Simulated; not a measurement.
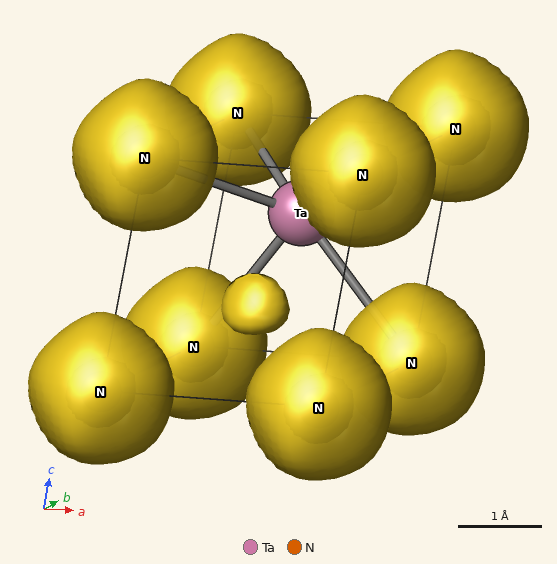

The picture shows: TaN. Isosurface of the ELF at 0.65 (yellow), seen slightly off an axis. Only the valence region is drawn (cores and ρ < 0.01 e/Å³ removed). Sticks mark near contacts.

Space group P1; changed on purpose from its base cell (all atoms moved at random, sigma 0.02 A a component, cell strained at random, sigma 0.03); not relaxed (largest force 0.9 eV/Å); computed pressure about 4 GPa in this cell.

Level of theory: DFT PBE, scalar-relativistic, plane waves, PAW.

Question: Describe the localisation domains.

Answer: The surface consists of one region wrapped around N (its valence shell) and one pocket between the atoms, centred on no nucleus (multi-centre or interstitial), counted in one cell of 2 atoms. Regions shared between cells count once. Along the contacts the grid gives the following. Ta–N (2.12 Å): the ELF peaks at about 0.85 in the valence shell of N, 0.6 Å from its nucleus, and is about 0.20 at the midpoint; no localised pair shows between them. Ta–Ta (2.84 Å): the ELF is about 0.30 at the midpoint: no localised pair shows between them.

Question: Metal or insulator at this level of theory?

Answer: It has no gap at the Fermi level in this calculation; for some compounds with open d or f shells that is a failure of the functional, or of the magnetic order tried, and not a property.

Time and hardware: the PBE single point behind this (2 atoms in its input) took 49 s of wall time on one thread of Arm Neoverse N1, with a peak memory of 0.55 GiB. Command: `dft run input.yaml --threads 1 --pin off --max-ram 2560MiB --backend cpu --events-out ev --progress --plain --runs-dir out`. The host was shared, so the time is rough. The program was a development build.
